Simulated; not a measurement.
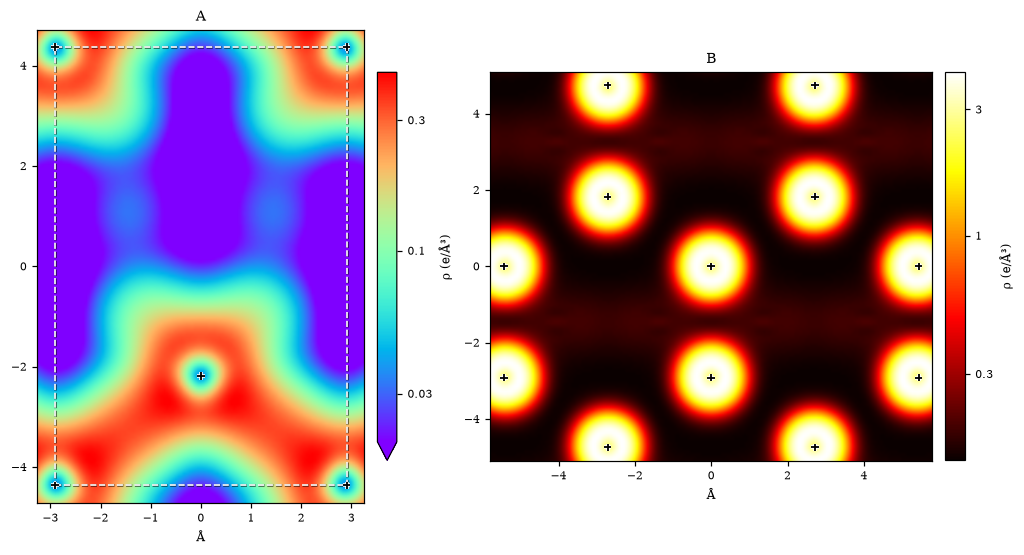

The valence pseudo-density of 2 systems, each on a plane through atoms (crosses mark nuclei in the plane).

Theory: DFT r2SCAN, scalar-relativistic, plane waves, PAW.

System 1: SiS$_{2}$, the (100) plane of the conventional cell. Space group I-42d; changed on purpose from its base cell (volume × 1.10, shape and atoms relaxed); computed pressure about −2 GPa in this cell.

```yaml
crystal:
  lattice:
    - [5.81255, 0.00000, 0.00000]
    - [0.00000, 5.81255, 0.00000]
    - [0.00000, 0.00000, 8.73390]
  atoms:
    - { symbol: Si, position: [0.00000, 0.00000, 0.00000] }
    - { symbol: Si, position: [0.50000, 0.50000, 0.50000] }
    - { symbol: Si, position: [0.00000, 0.50000, 0.25000] }
    - { symbol: Si, position: [0.50000, 0.00000, 0.75000] }
    - { symbol: S, position: [0.19834, 0.25000, 0.12500] }
    - { symbol: S, position: [0.69834, 0.75000, 0.62500] }
    - { symbol: S, position: [0.75000, 0.30166, 0.37500] }
    - { symbol: S, position: [0.25000, 0.80166, 0.87500] }
    - { symbol: S, position: [0.30166, 0.25000, 0.62500] }
    - { symbol: S, position: [0.80166, 0.75000, 0.12500] }
    - { symbol: S, position: [0.25000, 0.69834, 0.37500] }
    - { symbol: S, position: [0.75000, 0.19834, 0.87500] }
```

System 2: Zr$_{2}$Ga, the (11̄0) plane of the conventional cell. Space group I4/mcm.

```xyz
12
Lattice="6.7042 0.0000 0.0000 0.0000 6.7042 0.0000 0.0000 0.0000 5.4325" Properties=species:S:1:pos:R:3 pbc="T T T"
Zr    1.0309    4.3830    0.0000
Zr    5.6733    4.3830    2.7162
Zr    5.6733    2.3212    0.0000
Zr    1.0309    2.3212    2.7162
Zr    4.3830    1.0309    2.7162
Zr    2.3212    1.0309    0.0000
Zr    2.3212    5.6733    2.7162
Zr    4.3830    5.6733    0.0000
Ga    0.0000    0.0000    1.3581
Ga    0.0000    0.0000    4.0744
Ga    3.3521    3.3521    4.0744
Ga    3.3521    3.3521    1.3581
```

**Match each panel to its system.**

Panel A is system 1, SiS$_{2}$: the plane holds Si. Panel B is system 2, Zr$_{2}$Ga: the plane holds Zr. Zr–Zr (2.92 Å): ρ at the midpoint is about 0.18 e/Å³.

Wall times: r2SCAN fixed-volume relaxation (6 atoms), 41 s on 2 threads of virtual AMD Turin (Zen 5); r2SCAN single point (12 atoms), 2.9 min on one thread of Arm Neoverse V1. Launch command of the longer: `dft run input.yaml --threads 1 --pin off --max-ram 2560MiB --backend cpu --events-out ev --progress --plain --runs-dir out`. This isn't a like-for-like benchmark. The hosts were shared with other jobs. The program was a development build.
